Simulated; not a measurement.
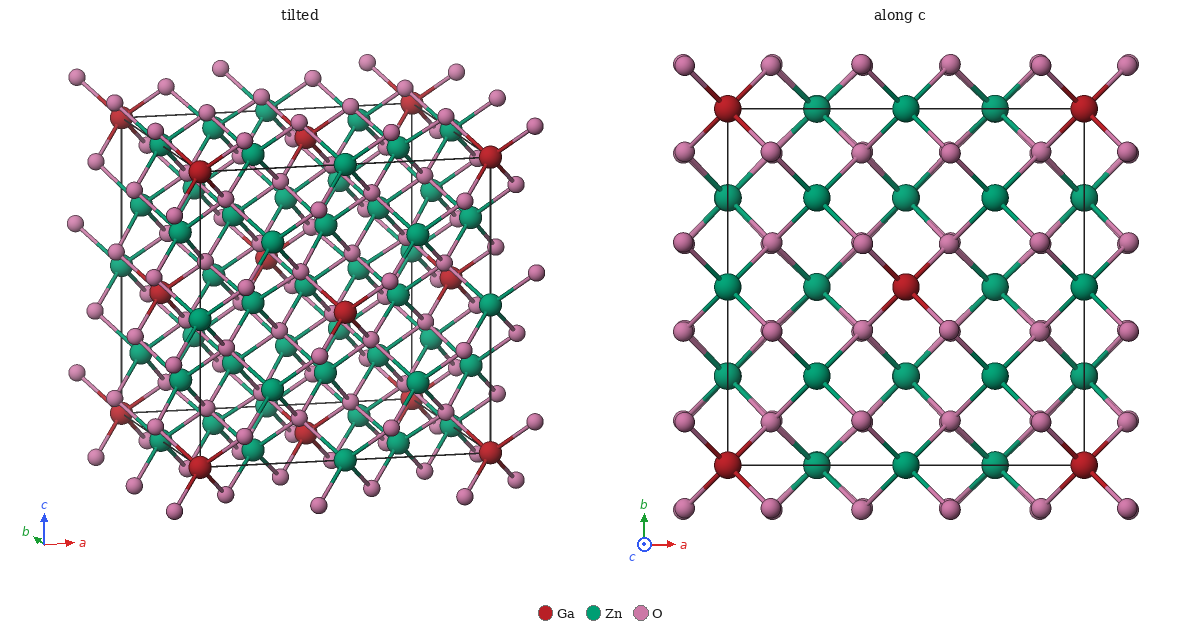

The figure gives a ball-and-stick picture of the atoms, viewed slightly off an axis and along the c axis. Thin lines show the conventional unit cell, with boundary atoms drawn in all their periodic places. Some neighbours outside the box are added.

Treated as bonds: Ga–O up to 2.44 Å, O–Zn up to 2.44 Å (cut-off distances).

The composition is Zn7GaO8.

> What is the coordination of Zn?

Each Zn has four O in a tetrahedral arrangement.

> What are the neighbours of Ga?

Each Ga has four O in a tetrahedral arrangement.

> In how many dimensions do the bonds extend?

The bonds build a three-dimensional framework.

The starting point was a structure listed in the Materials Project, repeated into a supercell with a point defect put in. The atoms were relaxed in a fixed cell with DFT PBE, scalar-relativistic, plane waves, PAW.

The PBE relaxation behind this (16 atoms in its input) needed 8.7 s of wall time on 4 threads of Arm Neoverse V2, with a peak memory of 0.64 GiB. The host was shared with other jobs. The program was a development build.
